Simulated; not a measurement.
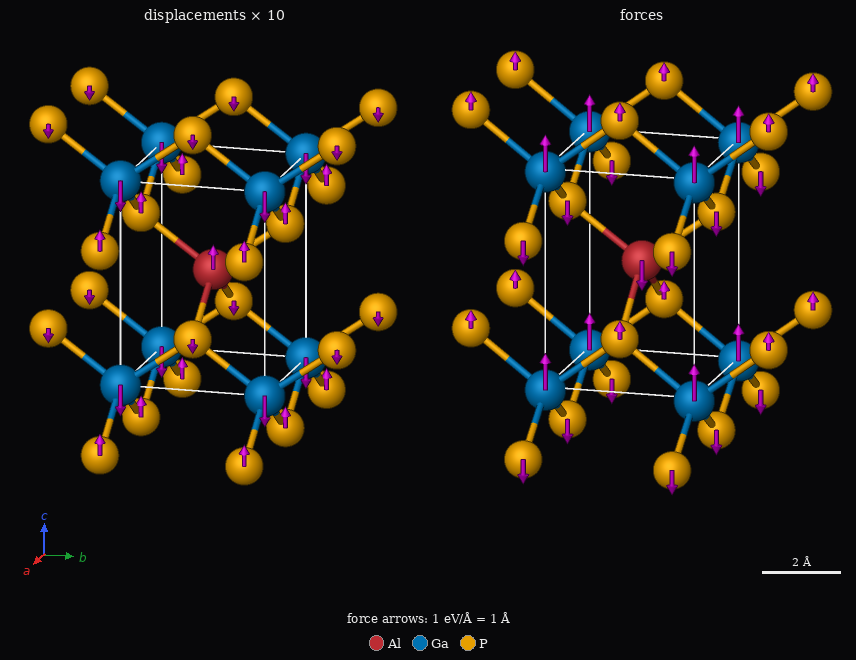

Left: a symmetric starting cell of AlGaP2, with purple arrows for the displacements applied to it (without the part that the change of the cell carries along). Right: the displaced structure with the computed forces. Besides, the cell is strained by +6.9 % along c, +5.2 % along [3 −1 0], +2.7 % along [1 3 0] (volume +15.5 %). Style: ball-and-stick. Shown: the cell of the calculation, slightly off an axis.

All numbers below come from DFT PBE, scalar-relativistic, plane waves, PAW. (plane-wave cutoff 420 eV; k-point mesh 8 × 8 × 6; occupations gaussian; smearing width 0.02 eV; no spin polarisation)

Q: Where do the forces point?

A: Atoms are displaced by up to 0.08 Å (root mean square over those that move 0.06 Å) relative to the cell: Al 0.07 Å along +c, Ga 0.08 Å along −c. No relaxation follows. The starting cell wasn't computed here and needn't be at equilibrium, so the pressure needn't be due to the change alone. The pressure is −7.2 GPa (not all of it need come from the change, since the unchanged cell can be under pressure at this level too). The principal stresses (compression positive) are −5.6 GPa along [1 3 0], −7.3 GPa along [3 −1 0], −8.7 GPa along c. The largest force is 1 eV/Å, on the Ga atom, along +c. The forces point straight back along the displacements (cosine −1.00). Among the bonded contacts that change: Al–P 2.364 → 2.461 to 2.561 Å, Ga–P 2.367 → 2.419 to 2.495 Å. The space group (tolerance 0.01 Å) goes from P-4m2 (No. 115) to P2 (No. 3).

The PBE single point behind this (4 atoms in its input) took 20 s of wall time on one thread (processor not recorded). The program was a development build.
